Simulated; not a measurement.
**Geometry relaxation of Ti**

- system: Ti (6 atoms in the cell)
- method: DFT r2SCAN, scalar-relativistic, plane waves, PAW, no spin polarisation

The structure derives from a Materials Project entry. It belongs to a series of runs on one base structure; here: 0 of 6 Ti sites taken by Si, cell and atoms relaxed. Figures and captions count atoms from 1; the log counts them from 0 in places.

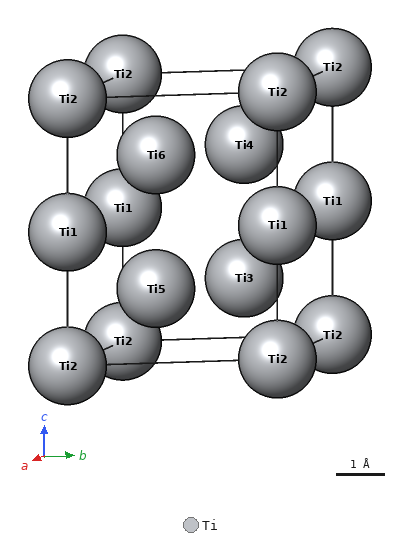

**Figure 1.** The starting structure (spheres-only view of the cell of the calculation, seen slightly off an axis; atoms are numbered from 1 in the order of the input). An atom can appear more than once, as a periodic image.

Key numbers:

| quantity | value |
| --- | --- |
| outcome | converged |
| space group (tolerance 0.01 Å) | P6/mmm (191) |
| electrons treated | 72 |
| free energy | −15026.3298 eV |
| Fermi energy | 13.625 eV |
| gap on the k-point mesh | none (metallic) |
| pressure | 0.01 GPa |
| final volume | 102.09 Å³ |
| largest force (length of the vector) at the end | under 0.001 eV/Å |
| final cell | a = 4.568 Å, b = 4.568 Å, c = 5.649 Å, α = 90.00°, β = 90.00°, γ = 120.00° |
| hardware | 1 thread of Intel Xeon @ 2.50GHz (Skylake/Cascade Lake), 189 GiB of memory available, shared host |
| wall time | 3.7 min |
| peak memory | 0.89 GiB |

The input:
```yaml
crystal:
  lattice:
    - [2.2840108556, -3.956022847, 0.0]
    - [-4.5680217113, 0.0, 0.0]
    - [0.0, 0.0, -5.6491258578]
  atoms:
    - { symbol: Ti, position: [1.0, 0.0, 0.5] }
    - { symbol: Ti, position: [1.0, 0.0, 0.0] }
    - { symbol: Ti, position: [0.3333333333, 0.6666666667, 0.25] }
    - { symbol: Ti, position: [0.3333333333, 0.6666666667, 0.75] }
    - { symbol: Ti, position: [0.6666666667, 0.3333333333, 0.25] }
    - { symbol: Ti, position: [0.6666666667, 0.3333333333, 0.75] }
basis:
  ecutwfc: 500
kpoints:
  mp_grid: { grid: [12, 12, 8] }
hamiltonian:
  xc: r2scan
scf:
  occupations: { method: gaussian, width: 0.1 }
output:
  forces: true
  stress: true
  eigenvalues: true
  write_density: true
  write_potential: true
  elf: true
  volumetric_format: npy
relax:
  adjacent_minimum: "off"
  f_tol: 0.015
  max_steps: 60
  cell: { stress_tol: 0.15 }
```

Launch command:
```bash
dft run input.yaml --threads 1 --pin off --max-ram 2560MiB --backend cpu --events-out ev --progress --plain --runs-dir out
```

The program's output:
```
Engine: dft, x86_64-unknown-linux-gnu
Pseudopotentials: kind: paw
Pseudopotential: Ti, paw, valence charge 12, recommended cutoff 500 eV (meta_gga), Ti.paw
Functional definition: r2SCAN
  parameter k0 = 0.174
  parameter k1 = 0.065
  parameter a1 = 4.9479
  exchange = r2scan_x(k0 = k0, k1 = k1, a1 = a1)
  correlation = r2scan_c
Crystal: 6 atoms, lattice volume = 102.086 Å³
Basis set: ecut = 500 eV, 2583 PW (Γ), exchange–correlation on 144×144×180 points (64 copies of the dense FFT grid, shifted against one another)
Bands: 44, of which v1, the nominal top of the filled ones, is band 36 counted from 1 (35 counted from 0)
Symmetry: 48 space group operations
Space group: P6/mmm (ITA 191), of the structure as read, at distance tolerance 4.7e-5 Å
k-points: 95 of 1152
Non-local potential: Ti, projectors of the file, l = 0: 3, l = 1: 2, l = 2: 3, l = 3: 1
PAW form: soft (Blöchl's): semilocal exchange-correlation on the pseudo side does not see the compensation charge
PAW frozen core: Ti, regenerated for the run's functional (the file was generated under x = pbe(κ = 0.804, μ = 0.2195149727645171), c = pbe(β = 0.06672455060314922))
PAW one-centre angular grid: Ti, 590 points (default); XC on 160 Gauss nodes
Initial density: superposition of atomic densities (neutral atoms: chi_scale 0, normalization atom), corrected by the library's trained network
Initial wavefunctions: pseudopotential atomic-orbital guess
Functional: x = r2scan, c = r2scan; τ floored in thin density (d = 2e-4 eV/Å³)
SCF iter   1: F=—  HF=-15026.217926 eV  |F-HF|=—  |Δ(HF+E_count)|=         —  Δρ=1.93e-2  dr2=3.72e-1  dr2_τ=5.50e-2  ethr=1.77e-3  ⟨swp⟩=5.8  Hψ=16345  notcnv=0
preconditioner: auto → Kerker (q_TF=auto, 2.574 Å⁻¹)  [metal: Δε(μ)=0.008 eV  Ē_g=2.759 eV  σ=0.100 eV  W_gap=0.04  n_scr=22 (ndim 8)  ℏωp=18.0 eV  f_vac=0.000  D(μ)=3.96/eV (n_scr^D=22)]
SCF iter   2: F=—  HF=-15026.339216 eV  |F-HF|=—  |Δ(HF+E_count)|=   1.21e-1  Δρ=1.01e-2  dr2=1.71e-1  dr2_τ=9.10e-3  ethr=5.17e-4  ⟨swp⟩=2.9  Hψ=8865  notcnv=0  defer=144
SCF iter   3: F=—  HF=-15026.337518 eV  |F-HF|=—  |Δ(HF+E_count)|=   1.70e-3  Δρ=9.81e-3  dr2=1.66e-1  dr2_τ=9.33e-3  ethr=2.37e-4  ⟨swp⟩=2.5  Hψ=5798  notcnv=0  defer=144
SCF iter   4: F=—  HF=-15026.327411 eV  |F-HF|=—  |Δ(HF+E_count)|=   1.01e-2  Δρ=2.43e-3  dr2=4.37e-3  dr2_τ=4.29e-4  ethr=2.30e-4  ⟨swp⟩=2.2  Hψ=5519  notcnv=0  defer=144
SCF iter   5: F=—  HF=-15026.329725 eV  |F-HF|=—  |Δ(HF+E_count)|=   2.31e-3  Δρ=6.33e-4  dr2=4.78e-4  dr2_τ=1.87e-5  ethr=6.07e-6  ⟨swp⟩=3.0  Hψ=7615  notcnv=0  defer=142
SCF iter   6: F=—  HF=-15026.329819 eV  |F-HF|=—  |Δ(HF+E_count)|=   9.33e-5  Δρ=9.70e-5  dr2=7.64e-6  dr2_τ=5.48e-7  ethr=6.63e-7  ⟨swp⟩=2.1  Hψ=4900  notcnv=0  defer=142
SCF iter   7: F=—  HF=-15026.329814 eV  |F-HF|=—  |Δ(HF+E_count)|=   5.00e-6  Δρ=2.90e-5  dr2=6.72e-7  dr2_τ=3.27e-8  ethr=1.06e-8  ⟨swp⟩=2.0  Hψ=5341  notcnv=0  defer=143
SCF iter   8: F=—  HF=-15026.329814 eV  |F-HF|=—  |Δ(HF+E_count)|=   2.65e-7  Δρ=1.15e-5  dr2=2.28e-7  dr2_τ=7.15e-9  ethr=1.39e-10  ⟨swp⟩=11.8  Hψ=25292  notcnv=0
SCF iter   9: F=-15026.329814 eV  HF=-15026.329814 eV  |F-HF|=4.92e-9  |Δ(HF+E_count)|=   1.53e-8  Δρ=2.77e-6  dr2=1.06e-8  dr2_τ=2.54e-10  ethr=1.39e-10  ⟨swp⟩=6.8  Hψ=19962  notcnv=0
SCF 1 converged in 9 iterations: F = -15026.329814 eV  dr2 = 1.06e-8
  greatest PAW one-centre occupation: 1.001 electrons in one spin orbital (limit 2), on the Ti atom at site 5 (counted from 0), in its partial waves of l = 1
relax step   1: F+E_penalty+E_count = -15026.32981392 eV  Δ(F+E_penalty+E_count) = +0.000e0 eV  max|allowed force component| = 2.961e-16 eV/Å  Δτ_max = 0.0000 Å  P = +0.005 GPa  Ω = 102.086 Å³  (9 SCF iters, dr2 threshold 1.00e-7 eV, accepted)
Initial density: handed on by an earlier stage of this run
Initial wavefunctions: pseudopotential atomic-orbital guess (no wavefunctions were taken with the density)
iter 1 solved again at ethr=3.49e-7 eV; its pass at ethr=3.10e-3 eV (dr2=2.51e-4 eV) is discarded
SCF iter   1: F=—  HF=-15026.329814 eV  |F-HF|=—  |Δ(HF+E_count)|=         —  Δρ=2.95e-6  dr2=1.36e-8  dr2_τ=3.23e-10  ethr=3.49e-7  ⟨swp⟩=3.2  Hψ=25958  notcnv=0
eigensolver tolerance schedule: the retry pair's looser diagonalisation over-reported the residual by 18471.08 of it (diagonalisation noise at an unbounded share of the residual, at the tolerance the schedule requests for it); recorded, not acted on — ethr = c·dr2/N_el stays at c = 1.0e-1
preconditioner: auto → Kerker (q_TF=auto, 2.574 Å⁻¹)  [metal: Δε(μ)=0.004 eV  Ē_g=2.675 eV  σ=0.100 eV  W_gap=0.02  n_scr=22 (ndim 8)  ℏωp=18.0 eV  f_vac=0.000  D(μ)=4.58/eV (n_scr^D=40)]
SCF iter   2: F=—  HF=-15026.329814 eV  |F-HF|=—  |Δ(HF+E_count)|=   3.18e-7  Δρ=3.39e-6  dr2=1.88e-8  dr2_τ=1.11e-9  ethr=1.89e-11  ⟨swp⟩=3.0  Hψ=8103  notcnv=0
SCF iter   3: F=—  HF=-15026.329814 eV  |F-HF|=—  |Δ(HF+E_count)|=  7.57e-10  Δρ=1.37e-6  dr2=2.30e-9  dr2_τ=1.01e-10  ethr=1.89e-11  ⟨swp⟩=2.0  Hψ=5092  notcnv=0
SCF iter   4: F=-15026.329814 eV  HF=-15026.329814 eV  |F-HF|=2.82e-10  |Δ(HF+E_count)|=  5.40e-10  Δρ=5.28e-7  dr2=4.75e-10  dr2_τ=1.54e-11  ethr=1.00e-12  ⟨swp⟩=4.8  Hψ=17082  notcnv=0
SCF 2 converged in 4 iterations: F = -15026.329814 eV  dr2 = 4.75e-10
relax step   2: F+E_penalty+E_count = -15026.32981393 eV  Δ(F+E_penalty+E_count) = -5.981e-9 eV  max|allowed force component| = 2.097e-16 eV/Å  Δτ_max = 0.0000 Å  P = +0.005 GPa  Ω = 102.086 Å³  stress off target by 1.44e-2 GPa  SCF on the basis re-selected at this cell (its energy is not comparable with the rows above)  (4 SCF iters)
```

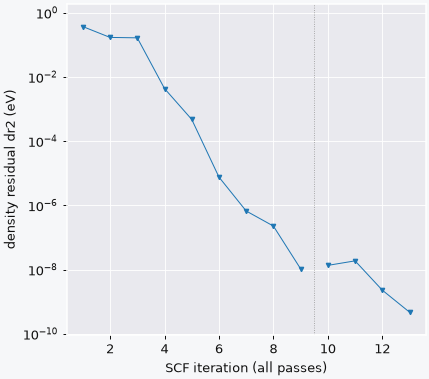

**Figure 2.** Convergence of the self-consistent field: density residual dr2 against the SCF iteration. The dotted lines part the SCF passes of the relaxation: geometry steps, rejected trials and re-solves on a re-selected basis. The passes take 9 and 4 iterations.

```
basis re-selected at this cell: Δ(F+E_penalty+E_count) = -5.981e-9 eV, ΔP = -0.000 GPa vs the last step (what re-selecting the basis moved, of the pressure what is left beyond the Pulay correction that the steps carried, after the strain that the cell walked since its last selection, with what the two solves' SCF thresholds leave and, on support functions, any second-order correction that the steps lacked; it is no measure of the basis error at this ecutwfc). This SCF's stress stands 1.44e-2 GPa from its target on what of the cell is left free (relax.cell.stress_tol is 1.50e-1 GPa) and its largest allowed force component is 2.10e-16 eV/Å (relax.f_tol is 1.50e-2 eV/Å): within both
SCF converged after 4 iterations
Free energy (F): -15026.329814 eV
Harris-Foulkes:  -15026.329814 eV  (|F-HF|=2.82e-10)
Internal energy: -15026.306915 eV  (E = F + TS)
E sigma→0 (E₀):  -15026.318364 eV
Entropy (-TS):   -0.022899 eV (-3.817 meV/atom)
Fermi energy:    13.625246 eV
--- Per-component energies (eV) ---
  E_band       = -1003.480857
  E_kinetic    = 1636.808141
  E_local      = -4807.747983  (includes V_loc(G=0)·N_el)
  E_nonlocal   = 44.295636
  E_hartree    = 1973.676906
  E_xc         = -557.914925
  E_vxc        = -797.388189  (∫ρ·V_xc dr)
  E_paw        = -6340.886576  (= ΣΔE_a)
  E_vpaw       = -1081.575040  (= ΣTr[D̂ρ^β])
  E_aug_tail   = 0.000583  (compensation charges beyond the density's cutoff)
  E_vtau       = 54.772172  (kinetic-family band-sum trace: ∫τ·v_τ [+ j·A + Jᵃ·Aᵃ] dr)
  E_ewald      = -6973.017953
  E_core_change = -1.520743  (= ΣΔE_core)
  E_smearing   = -0.022899  (= −TS)
  E_closure    = 0.000000  (closes the sum)
  Σ components = -15026.329814   (vs F -15026.329814, Δ=0.00e0)
--- Forces (eV/Å), atoms counted from 1 ---
  atom   1  Ti     0.00000000    -0.00000000     0.00000000
  atom   2  Ti     0.00000000    -0.00000000     0.00000000
  atom   3  Ti     0.00000000    -0.00000000     0.00000000
  atom   4  Ti     0.00000000    -0.00000000     0.00000000
  atom   5  Ti    -0.00000000    -0.00000000    -0.00000000
  atom   6  Ti    -0.00000000     0.00000000    -0.00000000
  max |Σ_I F_I| component: 7.40e-17 eV/Å
--- Stress (GPa, compression-positive) ---
        0.014426       0.000000       0.000000
        0.000000       0.014426       0.000000
        0.000000       0.000000      -0.013023
  P = ⅓ Tr σ = 0.0053 GPa (0.053 kbar)
--- Band table (eV; the first three rows and the last of 95) ---
  k-point 0: bands = ["-45.6541", "-45.5796", "-45.4017", "-45.3588", "-45.2342", "-45.1788", "-20.9538", "-20.9084", "-20.9084", "-20.8586", "-20.8342", "-20.8342", "-20.7928", "-20.7928", "-20.7673", "-20.7673", "-20.6725", "-20.5344", "-20.3220", "-20.2373", "-20.2373", "-20.2364", "-20.2195", "-20.2195", "7.0675", "11.2158", "11.4214", "11.4214", "11.5873", "11.6406", "11.8383", "11.8383", "12.8304", "12.8304", "12.8526", "12.8526", "13.6438", "14.4366", "14.7566", "14.7566", "15.0118", "15.0118", "15.0574", "15.0574"]
  k-point 1: bands = ["-45.6513", "-45.5825", "-45.4001", "-45.3604", "-45.2321", "-45.1809", "-20.9392", "-20.9043", "-20.9043", "-20.8378", "-20.8316", "-20.8316", "-20.7975", "-20.7975", "-20.7698", "-20.7698", "-20.6563", "-20.5513", "-20.3426", "-20.2535", "-20.2363", "-20.2363", "-20.2199", "-20.2199", "7.1611", "10.6700", "11.4693", "11.4693", "11.6575", "11.8729", "11.8729", "12.0481", "12.7889", "12.7889", "12.7913", "12.7913", "13.7646", "14.5147", "14.7961", "14.7961", "15.0035", "15.0035", "15.0230", "15.0230"]
  k-point 2: bands = ["-45.6434", "-45.5908", "-45.3953", "-45.3650", "-45.2261", "-45.1870", "-20.8967", "-20.8924", "-20.8924", "-20.8244", "-20.8244", "-20.8108", "-20.8108", "-20.7791", "-20.7771", "-20.7771", "-20.6100", "-20.5990", "-20.4009", "-20.3016", "-20.2336", "-20.2336", "-20.2212", "-20.2212", "7.4367", "9.9081", "11.6081", "11.6081", "11.8510", "11.9726", "11.9726", "12.3960", "12.6191", "12.6191", "12.6727", "12.6727", "14.1196", "14.7473", "14.9074", "14.9074", "14.9651", "14.9651", "14.9812", "14.9812"]
  k-point 94: bands = ["-45.6080", "-45.6080", "-45.2985", "-45.2985", "-45.2985", "-45.2985", "-20.9622", "-20.9622", "-20.8967", "-20.8967", "-20.8967", "-20.8967", "-20.6435", "-20.6435", "-20.5249", "-20.5249", "-20.5249", "-20.5249", "-20.4676", "-20.4676", "-20.4676", "-20.4676", "-20.1773", "-20.1773", "10.7198", "10.7198", "11.1504", "11.1504", "11.1504", "11.1504", "12.4384", "12.4384", "13.4155", "13.4155", "13.4155", "13.4155", "13.5942", "13.5942", "13.5942", "13.5942", "14.6608", "14.6608", "14.8597", "14.8597"]
--- Relaxed structure (1 steps of the walk, 1 accepted, 1 SCFs on fresh bases) ---
  F+E_penalty+E_count = -15026.32981393 eV   max|allowed force component| = 2.097e-16 eV/Å   (the final SCF, on the basis selected at the relaxed cell)
  cell:  # Å, volume = 102.0865 Å³
    - [2.28401085561788, -3.956022847026766, 0.0]
    - [-4.56802171128576, 2.8867428036744763e-11, 0.0]
    - [0.0, 0.0, -5.6491258578]
  atoms:
    - { symbol: Ti, position: [1.0, 0.0, 0.5000000000000001] }
    - { symbol: Ti, position: [1.0, 0.0, 0.0] }
    - { symbol: Ti, position: [0.3333333333333333, 0.6666666666666667, 0.25000000000000006] }
    - { symbol: Ti, position: [0.3333333333333333, 0.6666666666666667, 0.75] }
    - { symbol: Ti, position: [0.6666666666666667, 0.3333333333333333, 0.25000000000000006] }
    - { symbol: Ti, position: [0.6666666666666667, 0.3333333333333333, 0.75] }
```

Trajectory as extended XYZ (Å, eV, eV/Å), 2 frames, from step=1 to step=2:
```
6
Lattice="2.2840 -3.9560 0.0000 -4.5680 0.0000 0.0000 0.0000 0.0000 -5.6491" Properties=species:S:1:pos:R:3:forces:R:3 step=1 energy=-15026.32981 pressure_GPa=0.01
Ti    2.2840   -3.9560   -2.8246    0.0000   0.0000   0.0000
Ti    2.2840   -3.9560    0.0000    0.0000   0.0000   0.0000
Ti   -2.2840   -1.3187   -1.4123    0.0000   0.0000   0.0000
Ti   -2.2840   -1.3187   -4.2368    0.0000   0.0000   0.0000
Ti    0.0000   -2.6373   -1.4123    0.0000   0.0000   0.0000
Ti    0.0000   -2.6373   -4.2368    0.0000   0.0000   0.0000
6
Lattice="2.2840 -3.9560 0.0000 -4.5680 0.0000 0.0000 0.0000 0.0000 -5.6491" Properties=species:S:1:pos:R:3:forces:R:3 step=2 energy=-15026.32981 pressure_GPa=0.01
Ti    2.2840   -3.9560   -2.8246    0.0000   0.0000   0.0000
Ti    2.2840   -3.9560    0.0000    0.0000   0.0000   0.0000
Ti   -2.2840   -1.3187   -1.4123    0.0000   0.0000   0.0000
Ti   -2.2840   -1.3187   -4.2368    0.0000   0.0000   0.0000
Ti    0.0000   -2.6373   -1.4123    0.0000   0.0000   0.0000
Ti    0.0000   -2.6373   -4.2368    0.0000   0.0000   0.0000
```

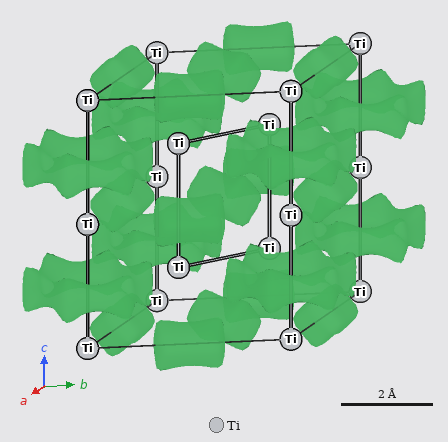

**Figure 3.** Isosurface of the electron localisation function at 0.55 (green), seen slightly off an axis. Core shells and regions of very low density are left out. Sticks mark near contacts. The outline is the calculation cell. Along the contacts the grid gives the following. Ti–Ti (2.64 Å): the ELF is about 0.10 at the midpoint; no localised pair between them. Ti–Ti (2.82 Å): the ELF is about 0.20 at the midpoint; no localised pair between them. The fields are those of the smooth PAW valence density.

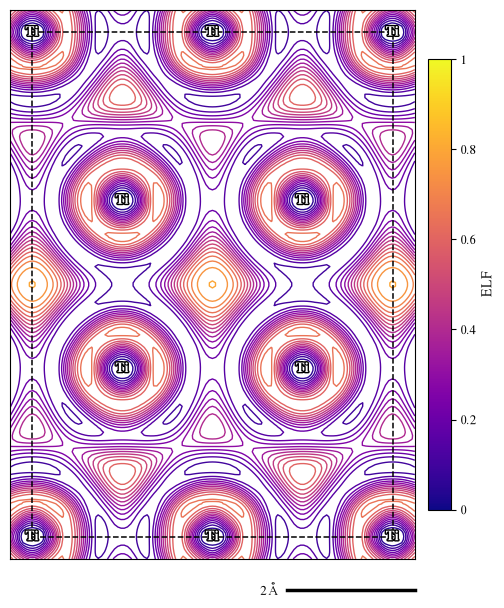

**Figure 4.** ELF on the (110) plane of the calculation cell. Ti–Ti (2.64 Å): the ELF is about 0.10 at the midpoint (no shared electron pair). Ti–Ti (2.82 Å): the ELF is about 0.20 at the midpoint; no shared electron pair.  The strong features right at Ti lie inside the PAW spheres (semicore, d or f shells) and say nothing about bonding.
